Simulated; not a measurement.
## SrTiO3: 6 runs along one coordinate

System: SrTiO3 (Imma, 10 atoms in the cell).
Method: DFT PBE, scalar-relativistic, plane waves, PAW, no spin polarisation.

The 6 runs differ only in the geometry, by a shift of atoms along one path in a fixed cell. The shift s is measured from run 4: Ti4 moves along the Cartesian direction (−0.71, −0.71, 0.00), and Ti3 with it in fixed proportion. The structure derives from an entry of the Crystallography Open Database.

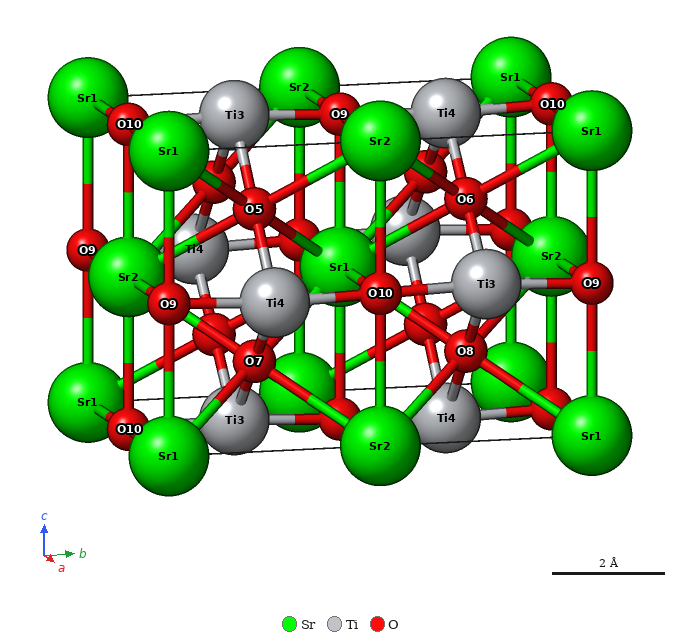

Figure 1. The structure of run 4 (ball-and-stick view of the cell 2 times as large as that of the calculation, set on its symmetry axes, seen slightly off an axis; atoms are numbered from 1 in the order of the input). An atom can appear more than once, as a periodic image.

**Input of run 4**
```yaml
crystal:
  lattice:
    - [-3.9364035682, 0.0, -3.9364035682]
    - [0.0, -3.9364035682, -3.9364035682]
    - [-3.9364035682, -3.9364035682, 0.0]
  atoms:
    - { symbol: Sr, position: [0.0, 0.0, 0.0] }
    - { symbol: Sr, position: [0.5, 0.5, 0.5] }
    - { symbol: Ti, position: [0.25, 0.25, 0.2634724521] }
    - { symbol: Ti, position: [0.75, 0.75, 0.7365275479] }
    - { symbol: O, position: [0.0, 0.5, 0.0] }
    - { symbol: O, position: [0.5, 0.0, 0.5] }
    - { symbol: O, position: [0.0, 0.5, 0.5] }
    - { symbol: O, position: [0.5, 0.0, 0.0] }
    - { symbol: O, position: [0.0, 0.0, 0.5] }
    - { symbol: O, position: [0.5, 0.5, 0.0] }
basis:
  ecutwfc: 420
kpoints:
  mp_grid: { grid: [6, 6, 6] }
hamiltonian:
  xc: pbe
scf:
  occupations: { method: gaussian, width: 0.05 }
output:
  forces: true
  stress: true
  eigenvalues: true
```

Command:
```bash
dft run input.yaml --threads 2 --pin off --max-ram 5120MiB --backend cpu --events-out ev --progress --plain --runs-dir out
```

Run 2 differs from it as follows:
```diff
-    - { symbol: Ti, position: [0.25, 0.25, 0.2634724521] }
-    - { symbol: Ti, position: [0.75, 0.75, 0.7365275479] }
+    - { symbol: Ti, position: [0.25, 0.25, 0.2836811303] }
+    - { symbol: Ti, position: [0.75, 0.75, 0.7163188697] }
```

**Results, with one run withheld**

```tsv
run	shift s of Ti4 (Å)	free energy per atom, from the lowest run given (meV)	pressure (GPa)	gap on the mesh (eV)	force along the path (eV/Å)
1	−0.1500	150.62	3.86	0.71	13.927
2	−0.1125	?	?	?	?
3	−0.0375	34.11	0.97	1.40	6.842
4	0.0000	12.77	0.44	1.61	4.544
5	0.0375	0.00	0.12	1.77	2.267
6	0.2250	64.11	1.72	1.18	−9.168
```

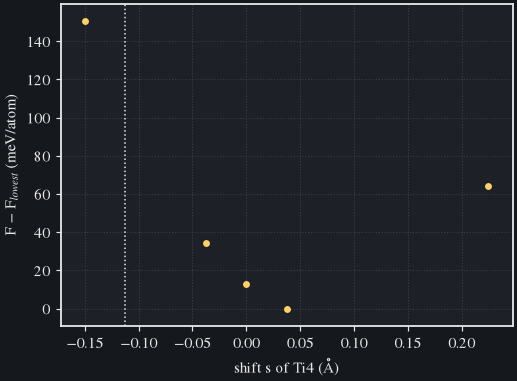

Figure 2. Free energy per atom of the runs given; the dotted line marks run 2.

Fit the runs given and predict run 2.

A cubic polynomial in the coordinate, fitted to the 5 runs given, misses them by at most 0.02 meV per atom. With x = s − 0.0150, it reads F = 6.6186 − 362.54 x + 3064.8 x² − 165.38 x³ (meV per atom). At run 2 it gives 103.01 meV per atom, and the run itself gives 102.91. The slope of the fit gives a force −dF/ds of 11.521 eV/Å along the path (summed over the atoms that move), and the printed forces give 11.528 eV/Å. The fit has its minimum at s = 0.0744 Å. The gap on the mesh lies between 0.71 eV (run 1) and 1.77 eV (run 5); run 2 has 0.95 eV. These are gaps of this functional on this mesh, which can miss the band edges; they aren't the measured gap.

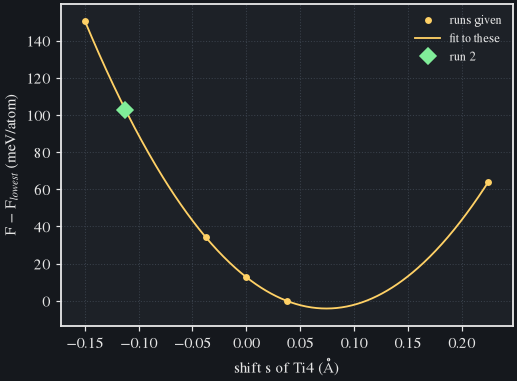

Figure 3. The fit and the withheld run.

**Output, shortened to warnings, some set-up lines, iterations and results (run 2)**
```
Basis set: ecut = 420 eV, 2421 PW (Γ), exchange–correlation on 80×80×80 points (8 copies of the dense FFT grid, shifted against one another)
Symmetry: 8 space group operations
k-points: 46 of 216
Initial density: superposition of atomic densities (neutral atoms: chi_scale 0, normalization atom), corrected by the library's trained network
[...]
SCF iter   1: F=—  HF=-15507.901780 eV  |F-HF|=—  |Δ(HF+E_count)|=         —  Δρ=2.13e-3  dr2=3.12e-3  ethr=1.77e-3  ⟨swp⟩=8.9  Hψ=11063  notcnv=0  defer=20
SCF iter   2: F=—  HF=-15507.903458 eV  |F-HF|=—  |Δ(HF+E_count)|=   1.68e-3  Δρ=1.12e-3  dr2=1.19e-3  ethr=3.90e-6  ⟨swp⟩=3.1  Hψ=4317  notcnv=0  defer=53
SCF iter   3: F=—  HF=-15507.903674 eV  |F-HF|=—  |Δ(HF+E_count)|=   2.16e-4  Δρ=2.37e-4  dr2=7.27e-5  ethr=1.48e-6  ⟨swp⟩=2.0  Hψ=2881  notcnv=0  defer=7
SCF iter   4: F=—  HF=-15507.903674 eV  |F-HF|=—  |Δ(HF+E_count)|=   4.13e-7  Δρ=7.07e-5  dr2=9.29e-6  ethr=9.09e-8  ⟨swp⟩=2.0  Hψ=3471  notcnv=0  defer=7
SCF iter   5: F=—  HF=-15507.903674 eV  |F-HF|=—  |Δ(HF+E_count)|=   3.64e-7  Δρ=2.76e-5  dr2=1.20e-6  ethr=1.16e-8  ⟨swp⟩=2.2  Hψ=2993  notcnv=0  defer=7
SCF iter   6: F=-15507.903673 eV  HF=-15507.903673 eV  |F-HF|=5.08e-8  |Δ(HF+E_count)|=   1.50e-7  Δρ=9.95e-6  dr2=9.76e-8  ethr=1.25e-10  ⟨swp⟩=7.0  Hψ=11442  notcnv=0
SCF 1 converged in 6 iterations: F = -15507.903673 eV  dr2 = 9.76e-8
SCF converged after 6 iterations
Free energy (F): -15507.903673 eV
Harris-Foulkes:  -15507.903673 eV  (|F-HF|=5.08e-8)
Internal energy: -15507.903673 eV  (E = F + TS)
E sigma→0 (E₀):  -15507.903673 eV
Fermi energy:    10.932462 eV
--- Per-component energies (eV) ---
  E_band       = -439.071585
  E_kinetic    = 2093.774433
  E_local      = -4860.158681  (includes V_loc(G=0)·N_el)
  E_nonlocal   = 696.441538
  E_hartree    = 1701.441321
  E_xc         = -992.097548
  E_vxc        = -1143.338120  (∫ρ·V_xc dr)
  E_paw        = -8427.426696  (= ΣΔE_a)
  E_vpaw       = -628.691738  (= ΣTr[D̂ρ^β])
  E_aug_tail   = 0.014604  (compensation charges beyond the density's cutoff)
  E_ewald      = -5719.892643
  E_smearing   = -0.000000  (= −TS)
  E_closure    = -0.000000  (closes the sum)
  Σ components = -15507.903673   (vs F -15507.903673, Δ=0.00e0)
--- Forces (eV/Å), atoms counted from 1 ---
  atom   1  Sr     0.00000000     0.00000000     0.00000000
  atom   2  Sr     0.00000000     0.00000000     0.00000000
  atom   3  Ti     4.07580839     4.07580839     0.00000000
  atom   4  Ti    -4.07580839    -4.07580839     0.00000000
  atom   5  O     -0.00000000     0.00000000    -0.00000000
  atom   6  O     -0.00000000    -0.00000000    -0.00000000
  atom   7  O     -0.00000000    -0.00000000    -0.00000000
  atom   8  O      0.00000000    -0.00000000    -0.00000000
  atom   9  O     -0.00000000    -0.00000000     0.00000000
  atom  10  O     -0.00000000    -0.00000000     0.00000000
  max |Σ_I F_I| component: 8.88e-16 eV/Å
--- Stress (GPa, compression-positive) ---
        4.564529      -1.824811       0.000000
       -1.824811       4.564529       0.000000
        0.000000      -0.000000      -1.069824
  P = ⅓ Tr σ = 2.6864 GPa (26.864 kbar)
```

Timing: 6 timed runs behind this (PBE single point; inputs of 10 atoms) needed 3.9 to 4.5 s of wall time each (median 4.3 s), on 2 threads of Intel Xeon 6975P-C (Granite Rapids). The hosts were shared with other jobs. The program was a development build.
